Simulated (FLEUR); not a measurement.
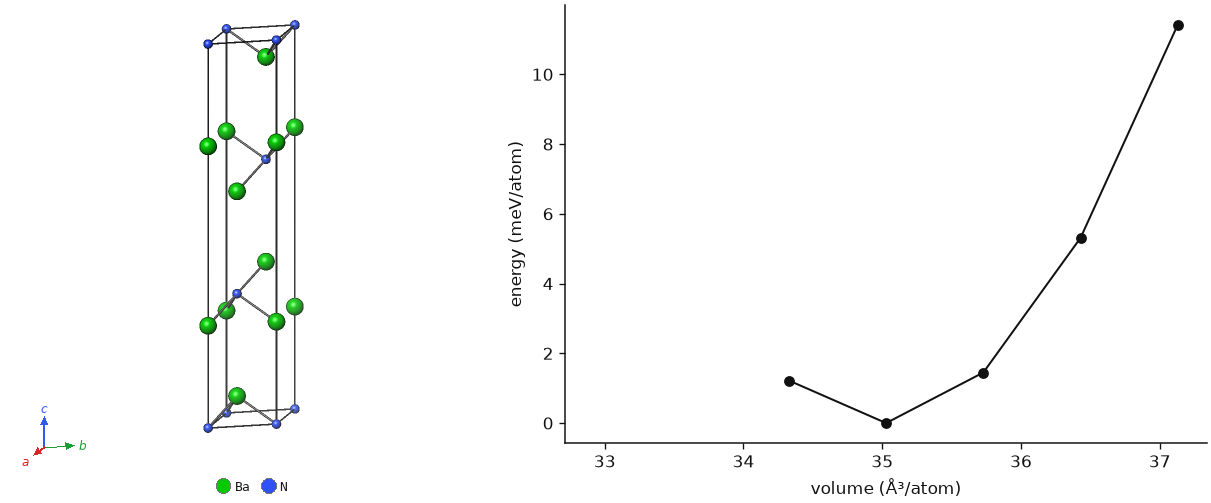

Plotted: energy against volume for Ba₂N, space group R-3m (No. 166). The conventional cell is drawn beside the plot.

The given structure:
```xyz
3
Lattice="2.0145 1.1631 7.4750 -2.0145 1.1631 7.4750 0.0000 -2.3261 7.4750" Properties=species:S:1:pos:R:3 pbc="T T T"
Ba    0.0000    0.0000   16.4494
Ba    0.0000    0.0000    5.9756
N     0.0000    0.0000    0.0000
```

How it was computed, with FLEUR MaX-R8.1 (later development tree): all-electron LAPW DFT, no spin polarisation; energies at scaled volumes of the given cell, shape and fractions fixed, counted from the fit's minimum, third-order Birch-Murnaghan fit. Level: PBE.

```csv
setting,value
k mesh,8×8×8
occupations,Fermi–Dirac
smearing width,0.05 eV
potentials,all electron
program settings,"basis FLAPW, kmax 3.8 1/bohr"
```

The points at volume 32.93 Å³/atom and 33.63 Å³/atom are left out of the plot. What values does the calculation give there?

```csv
volume (Å³/atom),energy (meV/atom)
32.93,12.58
33.63,5.32
```

Note: the atomic fractions, and in a volume scan the shape, are frozen while scaling, which makes layered, chain and framework solids too stiff.
